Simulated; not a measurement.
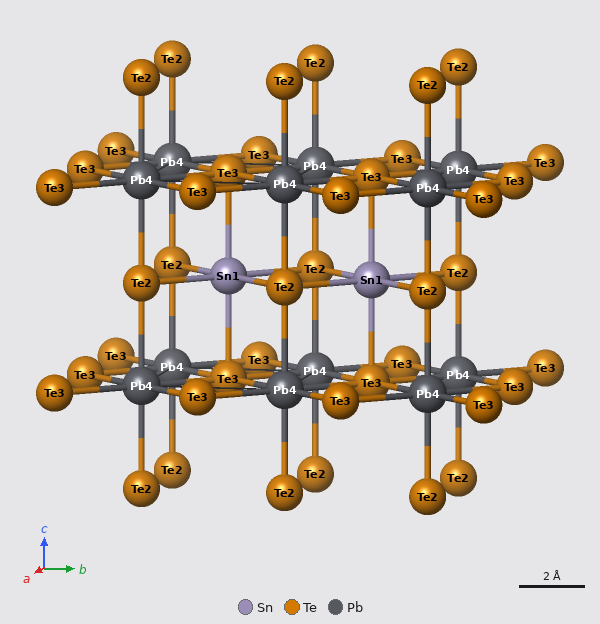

Reference structure: a symmetric starting cell of SnTe$_{2}$Pb. The picture is a ball-and-stick view of the cell of the calculation, repeated 1 × 2 × 1 with one cell outlined, seen slightly off an axis.

Computed with DFT PBEsol, scalar-relativistic, plane waves, PAW. (plane-wave cutoff 420 eV; k-point mesh 8 × 8 × 6; occupations gaussian; smearing width 0.05 eV; no spin polarisation)

Now this is done to it. The cell is strained by +2.6 % along c and −0.4 % across it (volume +1.7 %), the atoms keeping their fractional coordinates. No relaxation follows. The starting cell wasn't computed here and needn't be at equilibrium, so pressure and forces aren't due to the change alone.

Predict the response.

The pressure is −2.2 GPa (not all of it need come from the change, since the unchanged cell can be under pressure at this level too). The principal stresses (compression positive) are −4.1 GPa along c and −1.3 GPa across it. All forces vanish by symmetry. Some distances before and after: Sn–Te 3.229 → 3.214 to 3.316 Å, Pb–Te 3.229 → 3.214 to 3.316 Å. The space group stays P4/mmm (No. 123).

Drawn alike, the variant:

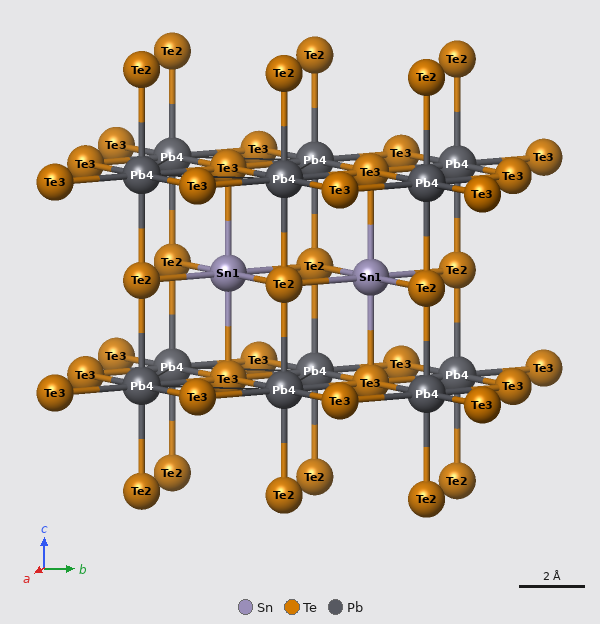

Run time: the PBEsol single point behind this (4 atoms in its input) took 15 s on one thread (processor not recorded). Launch command: `dft run input.yaml --threads 1 --pin off --max-ram 1331MiB --backend cpu --events-out ev --progress --plain --runs-dir out`. The program was a development build.
